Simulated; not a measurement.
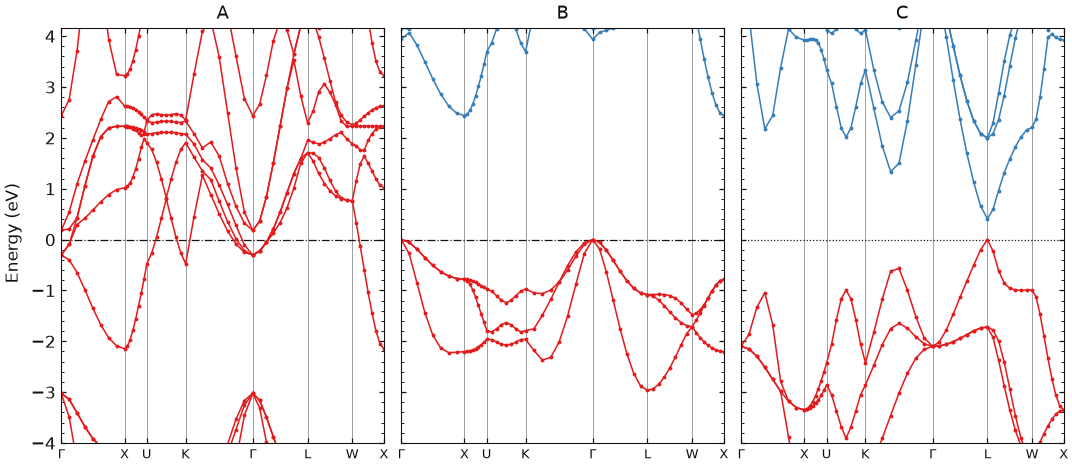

Band structures of three compounds with space group Fm-3m and 2 atoms in the cell that differ in one element, each in its own cell. Zero is the valence-band top, or the Fermi level for a metal. Computed with an electronic-structure code: DFT with PBE, PAW plane waves, no spin polarisation.

### Which panel is which compound? They are CaS, ScS and PbS.

A is ScS; B is CaS; C is PbS. Gaps along the path: CaS 2.44 eV (indirect), at 23.9 Å³ per atom; ScS no gap (a metal), at 17.7 Å³ per atom; PbS 0.41 eV (direct), at 26.4 Å³ per atom.

CaS and ScS: the structure was built from a prototype or by substitution, so it need not be a known phase. Spin-orbit coupling is left out, which matters for Pb.

Run times: 3 timed runs behind this (inputs of 2 atoms) took 8.4 to 12 s of wall time each, on one thread (processor not recorded). The program was a development build.
